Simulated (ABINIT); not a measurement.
# SiO2 (I-42d) in ABINIT: convergence with cutoff

Aim: find how far cutoff must go before the results for SiO2 settle, at PBEsol. This setting moves, with any that are tied to it; all else stays.

Everything below comes from runs of ABINIT 10.8.3 (patched build). Logs are shortened: lines on timing, memory, paths and dates and some standing lists are left out, and cuts for length are marked. The log counts tension as positive stress, the text compression.

### Step 1. The crystal as given

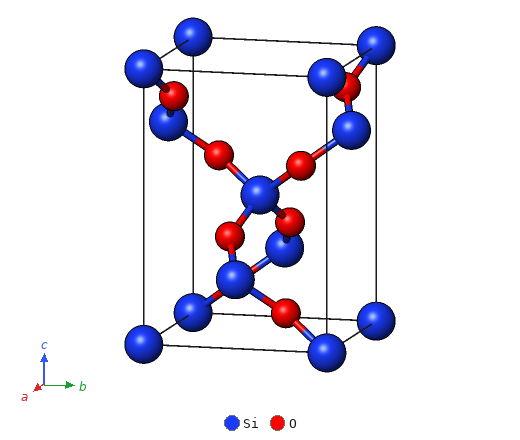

The structure, seen slightly off an axis (silicon blue, oxygen red).

The cell comes from a database or a generator and needn't be the stable form of this composition.

### Step 2. With cutoff 9 Ha

Contents of run.abi:

```
# Pseudopotentials
pp_dirpath "./"
pseudos "Si.GGA_PBE-JTH.xml, O.GGA_PBE-JTH.xml"

# Structure
acell 3*1.0 Angstrom
rprim
    -2.4772904627     2.4772904627     3.6556712422
     2.4772904627    -2.4772904627     3.6556712422
     2.4772904627     2.4772904627    -3.6556712422
ntypat 2
znucl 14 8
natom 6
typat 1 1 2 2 2 2
xcart
     0.0000000000     2.4772904627     1.8278356211
     0.0000000000     0.0000000000     0.0000000000
    -0.4795347135     3.7159356940     0.9139178106
    -1.2386452314     1.9977557492     2.7417534316
     1.2386452314     2.9568251762     2.7417534316
     0.4795347135     1.2386452314     0.9139178105 Angstrom

# Plane-wave basis
ecut 244.902476 eV
pawecutdg 58.8
pawxcdev 0
pawovlp 30

# k points
kptopt 1
ngkpt 8 8 8
nshiftk 1
shiftk 0.0 0.0 0.0

# Exchange and correlation
ixc -116133

# Bands and occupations
nband 20
occopt 4
tsmear 0.1 eV

# SCF cycle
nstep 100
tolvrs 1.0e-9

# Output
iomode 3
prtwf 0
prtden 0
prteig 0
prtebands 0
enunit 1
```

Potentials or basis: JTH PAW PBE v2.0.

On the command line:

```console
$ mpirun --bind-to none -np 4 abinit run.abi > log 2>&1
```

run.abo:

```text
.Version 10.8.3 of ABINIT
 Symmetries : space group I-4 2 d (#122); Bravais tI (body-center tetrag.)
================================================================================
 Values of the parameters that define the memory need of the present run
     intxc =       0    ionmov =       0      iscf =      17    lmnmax =       8
     lnmax =       4     mgfft =      27  mpssoang =       2    mqgrid =    3001
     natom =       6  nloc_mem =       2    nspden =       1   nspinor =       1
    nsppol =       1      nsym =       8    n1xccc =       1    ntypat =       2
    occopt =       4   xclevel =       2
       mpw =         799          nfft =       19683          nkpt =          59
Pmy_natom=         2
 PAW method is used; the additional fine FFT grid is defined by:
   mgfftf=        72    nfftf =    373248
================================================================================
================================================================================

--------------------------------------------------------------------------------
------------- Echo of variables that govern the present computation ------------
--------------------------------------------------------------------------------
 -outvars: echo values of preprocessed input variables --------
            acell      1.8897261259E+00  1.8897261259E+00  1.8897261259E+00 Bohr
              amu      2.80855000E+01  1.59994000E+01
             ecut      8.99999999E+00 Hartree
           enunit           1
                       outvar_i_n : Printing only first  50 k-points.
              ixc     -116133
                       outvar_i_n : Printing only first  50 k-points.
         kptrlatt        8    0    0      0    8    0      0    0    8
          kptrlen      7.49024081E+01
            natom           6
            nband          20
            ngfft          27      27      27
          ngfftdg          72      72      72
             nkpt          59
            nstep         100
             nsym           8
           ntypat           2
                       prtocc : prtvol=0, do not print more k-points.
           occopt           4
        pawecutdg      5.88000000E+01 Hartree
          pawovlp      3.0000000000E+01
         pawxcdev           0
           prtden           0
        prtebands           0
           prteig           0
            prtwf           0
            rprim     -2.4772904627E+00  2.4772904627E+00  3.6556712422E+00
                       2.4772904627E+00 -2.4772904627E+00  3.6556712422E+00
                       2.4772904627E+00  2.4772904627E+00 -3.6556712422E+00
          spgroup         122
           tolvrs      1.00000000E-09
           tsmear      3.67493222E-03 Hartree
            typat      1  1  2  2  2  2
           useylm           1
                       outvars : Printing only first  50 k-points.
           xangst      0.0000000000E+00  2.4772904627E+00  1.8278356211E+00
                      -1.7189655690E-17  1.7189655690E-17 -2.5366314897E-17
                      -4.7953471350E-01  3.7159356941E+00  9.1391781055E-01
                      -1.2386452314E+00  1.9977557492E+00  2.7417534316E+00
                       1.2386452313E+00  2.9568251762E+00  2.7417534316E+00
[... 182 lines left out ...]
    3     -0.67987315465612     0.00000000000000    -0.00000000000000
    4      0.00000000000000    -0.67987315465612     0.00000000000000
    5      0.00000000000000     0.67987315465612    -0.00000000000000
    6      0.67987315465612    -0.00000000000000     0.00000000000000
 frms,max,avg= 3.2049528E-01 6.7987315E-01   0.000E+00  0.000E+00  0.000E+00 e/A
 length scales=  1.889726125908  1.889726125908  1.889726125908 bohr
              =  1.000000000000  1.000000000000  1.000000000000 angstroms
 Fermi (or HOMO) energy (eV) =   2.67572   Average Vxc (eV)=  -8.38424
 Eigenvalues (   eV  ) for nkpt=  59  k points:
 kpt#   1, nband= 20, wtk=  0.00195, kpt=  0.0000  0.0000  0.0000 (reduced coord)
 -20.59257  -18.68638  -18.68638  -18.62548   -9.69565   -6.05611   -6.05611   -5.71422
  -2.92984   -2.49821   -2.05681   -1.87284   -1.87284   -1.14086   -0.43669   -0.43669
   4.95581    8.18721    9.94778    9.98896
 prteigrs : prtvol=0 or 1, do not print more k-points.

--- !EnergyTerms
iteration_state     : {dtset: 1, }
comment             : Components of total free energy in Hartree
kinetic             :  3.53851092435613E+01
hartree             :  3.07978262202026E+01
xc                  : -1.70641137782982E+01
Ewald energy        : -3.84400513417460E+01
psp_core            :  1.47068387409005E+00
local_psp           : -9.05553172573878E+01
PAW spherical_terms :  6.66984201021660E+00
internal            : -7.17360210293615E+01
'-kT*entropy'       :  1.93409796805993E-15
total_energy        : -7.17360210293615E+01
total_energy_eV     : -1.95203657597977E+03
...

--- !EnergyTermsDC
iteration_state     : {dtset: 1, }
comment             : '"Double-counting" decomposition of free energy'
band_energy         : -8.71179491696990E+00
Ewald energy        : -3.84400513417460E+01
psp_core            :  1.47068387409005E+00
xc_dc               : -2.83321610546570E+01
PAW spherical_terms :  2.27730034556445E+00
internal            : -7.17360230937185E+01
'-kT*entropy'       :  1.93409796805993E-15
total_energy_dc     : -7.17360230937185E+01
total_energy_dc_eV  : -1.95203663215379E+03
...

--- !EnergyTermsWithPAWCore
iteration_state     : {dtset: 1, }
comment             : 'Components of total free energy, including PAW core contributions'
Total energy        : -8.78481492427412E+02
Total energy DC     : -8.78481494491769E+02
Total energy (eV)   : -2.39046992003881E+04
Total energy DC (eV): -2.39046992565621E+04
...

 Cartesian components of stress tensor (hartree/bohr^3)
  sigma(1 1)=  4.39355879E-03  sigma(3 2)=  0.00000000E+00
  sigma(2 2)=  4.39355879E-03  sigma(3 1)=  0.00000000E+00
  sigma(3 3)=  4.42922916E-03  sigma(2 1)=  0.00000000E+00

-Cartesian components of stress tensor (GPa)         [Pressure= -1.2961E+02 GPa]
- sigma(1 1)=  1.29262962E+02  sigma(3 2)=  0.00000000E+00
- sigma(2 2)=  1.29262962E+02  sigma(3 1)=  0.00000000E+00
- sigma(3 3)=  1.30312421E+02  sigma(2 1)=  0.00000000E+00

== END DATASET(S) ==============================================================
================================================================================

 -outvars: echo values of variables after computation  --------
            acell      1.8897261259E+00  1.8897261259E+00  1.8897261259E+00 Bohr
           etotal     -7.1736023094E+01
            fcart      2.7608612095E-27  7.4464784914E-21  2.6504648479E-27
                       1.3804306048E-27  7.4464784914E-21 -2.0268260585E-27
                      -1.3221427834E-02  5.2125339777E-20 -2.0463553319E-20
                       4.4678862666E-20 -1.3221427834E-02  2.4830375264E-19
                       6.9643417507E-19  1.3221427834E-02 -2.4830375296E-19
                       1.3221427834E-02 -3.7232385555E-20  2.0463553007E-20
            rprim     -2.4772904627E+00  2.4772904627E+00  3.6556712422E+00
                       2.4772904627E+00 -2.4772904627E+00  3.6556712422E+00
                       2.4772904627E+00  2.4772904627E+00 -3.6556712422E+00
           strten      4.3935587888E-03  4.3935587888E-03  4.4292291560E-03
                       0.0000000000E+00  0.0000000000E+00  0.0000000000E+00
           xangst      0.0000000000E+00  2.4772904627E+00  1.8278356211E+00
                      -1.7189655690E-17  1.7189655690E-17 -2.5366314897E-17
                      -4.7953471350E-01  3.7159356941E+00  9.1391781055E-01
                      -1.2386452314E+00  1.9977557492E+00  2.7417534316E+00
                       1.2386452313E+00  2.9568251762E+00  2.7417534316E+00
                       4.7953471350E-01  1.2386452314E+00  9.1391781055E-01
             xred      7.5000000000E-01  2.5000000000E-01  5.0000000000E-01
                       0.0000000000E+00 -6.9388939039E-18  0.0000000000E+00
                       8.7500000000E-01  2.8213870008E-02  6.5321387001E-01
                       7.7821387001E-01  1.2500000000E-01  1.5321387001E-01
                       9.7178612999E-01  6.2500000000E-01  8.4678612999E-01
                       3.7500000000E-01  2.2178612999E-01  3.4678612999E-01
 Calculation completed.
```

It took 17 s on 4 MPI ranks of Arm Neoverse V2, shared host; peak memory 0.64 GiB.

Results:

```yaml
Free_energy: -1952.0366 eV
Largest_force: 0.680 eV/Å
Band_gap_on_the_k_mesh: 5.36 eV, indirect (least direct gap 5.39 eV)
```

### Step 3. With cutoff 11.5 Ha

run.abi, as its differences from that of step 2:

```diff
@@ -23,3 +23,3 @@
 # Plane-wave basis
-ecut 244.902476 eV
+ecut 312.930942 eV
 pawecutdg 58.8
```

Potentials or basis: JTH PAW PBE v2.0.

On the command line:

```console
$ mpirun --bind-to none -np 4 abinit run.abi > log 2>&1
```

It took 23 s on 4 MPI ranks of Arm Neoverse V2, shared host; peak memory 0.64 GiB.

Results (log left out):

```yaml
Free_energy: -1970.3588 eV
Largest_force: 0.004 eV/Å
Band_gap_on_the_k_mesh: 5.71 eV, direct
```

### Step 4. With cutoff 14 Ha

run.abi, as its differences from that of step 3:

```diff
@@ -23,3 +23,3 @@
 # Plane-wave basis
-ecut 312.930942 eV
+ecut 380.959407 eV
 pawecutdg 58.8
```

On the command line:

```console
$ mpirun --bind-to none -np 4 abinit run.abi > log 2>&1
```

It took 37 s on 4 MPI ranks of Arm Neoverse V2, shared host; peak memory 0.68 GiB.

It converged, with:

```
Free energy            : -1975.7234 eV
Largest force          : 0.061 eV/Å
Band gap on the k mesh : 5.83 eV, direct
```

### Step 5. With cutoff 16 Ha

run.abi, as its differences from that of step 4:

```diff
@@ -23,3 +23,3 @@
 # Plane-wave basis
-ecut 380.959407 eV
+ecut 435.382180 eV
 pawecutdg 58.8
```

On the command line:

```console
$ mpirun --bind-to none -np 4 abinit run.abi > log 2>&1
```

Wall time 34 s (4 MPI ranks of Arm Neoverse V2, shared host); peak memory 0.68 GiB.

The run converged. Its results:

| Property | Result |
| --- | --- |
| Free energy | -1976.9782 eV |
| Largest force | 0.035 eV/Å |
| Band gap on the k mesh | 5.87 eV, direct |

### Step 6. With cutoff 19.5 Ha

run.abi, as its differences from that of step 5:

```diff
@@ -23,3 +23,3 @@
 # Plane-wave basis
-ecut 435.382180 eV
+ecut 530.622032 eV
 pawecutdg 58.8
```

Potentials or basis: JTH PAW PBE v2.0.

On the command line:

```console
$ mpirun --bind-to none -np 4 abinit run.abi > log 2>&1
```

Run time: 47 s. Hardware: 4 MPI ranks of Arm Neoverse V2, shared host; peak memory 0.72 GiB.

Results (log left out):

| Property | Result |
| --- | --- |
| Free energy | -1977.3628 eV |
| Pressure | 0.6 GPa |
| Largest force | 0.027 eV/Å |
| Band gap on the k mesh | 5.88 eV, direct |

### Step 7. With cutoff 23 Ha

run.abi, as its differences from that of step 6:

```diff
@@ -23,3 +23,3 @@
 # Plane-wave basis
-ecut 530.622032 eV
+ecut 625.861884 eV
 pawecutdg 58.8
```

On the command line:

```console
$ mpirun --bind-to none -np 4 abinit run.abi > log 2>&1
```

Wall time 67 s (4 MPI ranks of Arm Neoverse V2, shared host); peak memory 0.76 GiB.

The run converged. Its results:

```
Free energy            : -1977.3761 eV
Pressure               : 0.7 GPa
Largest force          : 0.027 eV/Å
Band gap on the k mesh : 5.88 eV, direct
```

### Step 8. With cutoff 26.5 Ha

run.abi, as its differences from that of step 7:

```diff
@@ -23,3 +23,3 @@
 # Plane-wave basis
-ecut 625.861884 eV
+ecut 721.101736 eV
 pawecutdg 58.8
```

On the command line:

```console
$ mpirun --bind-to none -np 4 abinit run.abi > log 2>&1
```

It took 83 s on 4 MPI ranks of Arm Neoverse V2, shared host; peak memory 0.8 GiB.

The run converged. Its results:

| Quantity | Value |
| --- | --- |
| Free energy | -1977.4140 eV |
| Pressure | 0.4 GPa |
| Largest force | 0.024 eV/Å |
| Band gap on the k mesh | 5.88 eV, direct |

### Step 9. With cutoff 31 Ha

run.abi, as its differences from that of step 8:

```diff
@@ -23,3 +23,3 @@
 # Plane-wave basis
-ecut 721.101736 eV
+ecut 843.552974 eV
 pawecutdg 58.8
```

Potentials or basis: JTH PAW PBE v2.0.

On the command line:

```console
$ mpirun --bind-to none -np 4 abinit run.abi > log 2>&1
```

Run time: 77 s. Hardware: 4 MPI ranks of Arm Neoverse V2, shared host; peak memory 0.84 GiB.

Results (log left out):

```
Free energy            : -1977.4717 eV
Pressure               : 0.5 GPa
Largest force          : 0.022 eV/Å
Band gap on the k mesh : 5.89 eV, direct
```

### Step 10. With cutoff 37 Ha

run.abi, as its differences from that of step 9:

```diff
@@ -23,3 +23,3 @@
 # Plane-wave basis
-ecut 843.552974 eV
+ecut 1006.821291 eV
 pawecutdg 58.8
```

On the command line:

```console
$ mpirun --bind-to none -np 4 abinit run.abi > log 2>&1
```

Wall time 1.7 min (4 MPI ranks of Arm Neoverse V2, shared host); peak memory 0.92 GiB.

It converged, with:

- Free energy: -1977.4995 eV
- Pressure: 0.8 GPa
- Largest force: 0.022 eV/Å
- Band gap on the k mesh: 5.89 eV, direct

### Step 11. The series at a glance

```csv
cutoff,energy less the tightest run (meV/atom),largest force (eV/Å),gap on the mesh (eV),SCF cycles,CPU time (s)
9 Ha,4243.81,0.680,5.357,12,66
11.5 Ha,1190.11,0.004,5.714,14,91
14 Ha,296.03,0.061,5.833,18,150
16 Ha,86.88,0.035,5.872,15,140
19.5 Ha,22.78,0.027,5.883,17,190
23 Ha,20.57,0.027,5.883,18,270
26.5 Ha,14.25,0.024,5.884,19,330
31 Ha,4.64,0.022,5.886,15,310
37 Ha,0.00,0.022,5.887,15,410
```

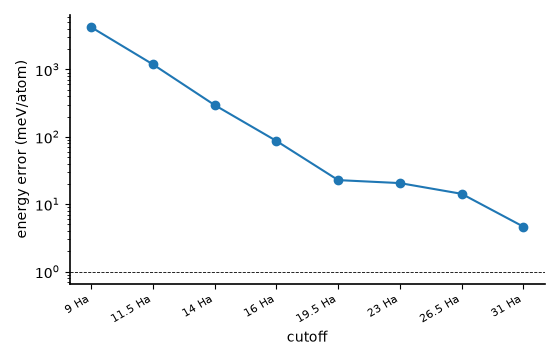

Size of the energy error against the tightest run, which is left out; errors under 0.01 meV/atom are drawn at 0.01, and the dashed line marks 1 meV/atom.

Against the tightest run, the largest force stays within 0.005 eV/Å from 26.5 Ha on; the gap on the mesh stays within 0.01 eV from 19.5 Ha on. Not settled before the last step: the energy (to 1 meV/atom). The tightest run that finished is the yardstick and may itself not be fully converged.

Caveats: the PAW data sets were made with another functional, which shifts forces and pressure a little; the atomic spheres overlap.
